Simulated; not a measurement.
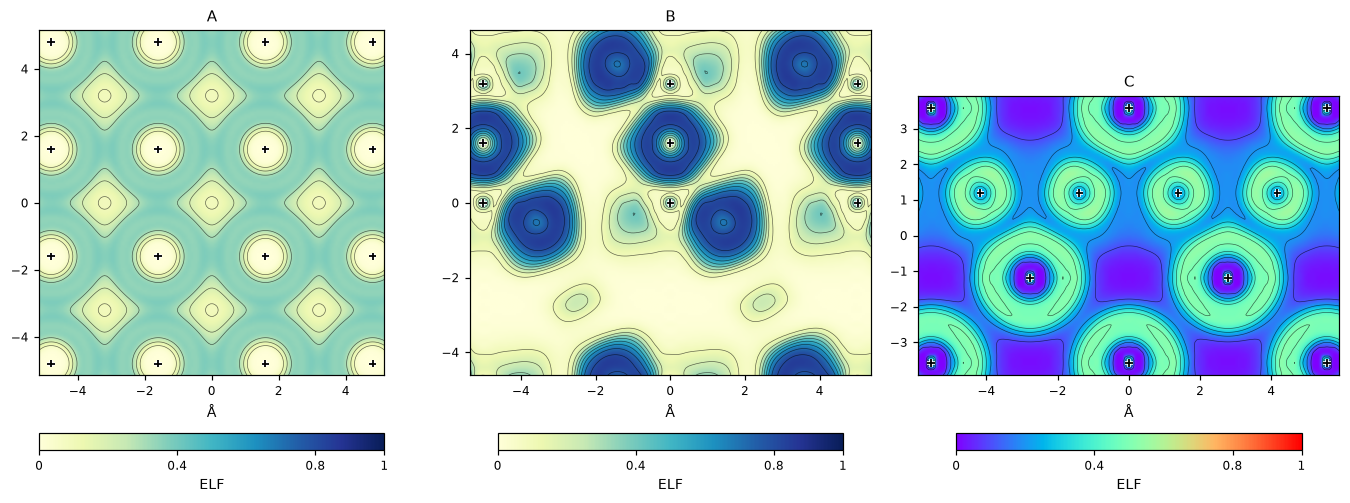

The electron localisation function of 3 systems, each on a plane through atoms (crosses mark nuclei in the plane).

Level of theory: DFT LDA, scalar-relativistic, plane waves, PAW.

System 1: SiO₂, the (100) plane of the conventional cell. Space group P6₃22; a structure from a database of computed crystals, not necessarily the ambient phase.

```
Si O
1.0
     5.01501    0.00000    0.00000
    -2.50750    4.34312    0.00000
     0.00000    0.00000    8.53944
Si O
4 8
Cartesian
  2.5075 1.4477 8.0019
  2.5075 1.4477 4.8073
  0.0000 2.8954 0.5376
  0.0000 2.8954 3.7322
  -1.0332 1.7896 0.0000
  1.0332 1.7896 4.2697
  2.9485 0.0000 4.2697
  1.4743 2.5535 0.0000
  -1.4743 2.5535 4.2697
  2.5075 1.4477 6.4046
  0.0000 2.8954 2.1349
  2.0665 0.0000 0.0000
```

System 2: TePd, the (110) plane of the conventional cell. Space group P6₃/mmc.

```xyz
4
Lattice="4.1321 0.0000 0.0000 -2.0660 3.5785 0.0000 0.0000 0.0000 5.5620" Properties=species:S:1:pos:R:3 pbc="T T T"
Te    0.0000    2.3857    1.3905
Te    2.0661    1.1928    4.1715
Pd    0.0000    0.0000    0.0000
Pd    0.0000    0.0000    2.7810
```

System 3: Sn, the (001) plane of the conventional cell. Space group I4/mmm.

```yaml
crystal:
  lattice:
    - [3.19915, 0.00000, 0.00000]
    - [0.00000, 3.19915, 0.00000]
    - [0.00000, 0.00000, 5.05117]
  atoms:
    - { symbol: Sn, position: [0.00000, 0.00000, 0.00000] }
    - { symbol: Sn, position: [0.50000, 0.50000, 0.50000] }
```

**Which map belongs to which system?**

Panel A is system 3, Sn: the plane holds Sn. Sn–Sn (3.20 Å): the ELF is about 0.35 at the midpoint. Panel B is system 1, SiO₂: the plane holds Si and O. Si–O (1.60 Å): the ELF peaks at about 0.85 between the atoms: a polar covalent bond. Panel C is system 2, TePd: the plane holds Te and Pd. Te–Pd (2.76 Å): the ELF is about 0.40 at the midpoint and 0.20 at its lowest between the atoms; no localised pair shows between them.

Cost: 3 timed runs behind this (LDA cell relaxation) took 63 to 87 s of wall time each, on 1 to 2 threads of Arm Neoverse V1 or Arm Neoverse V2. Launch command of the longest: `dft run input.yaml --threads 1 --pin off --max-ram 3072MiB --backend cpu --events-out ev --progress --plain --runs-dir out`. The hosts were shared, so the times are rough. The program was a development build.
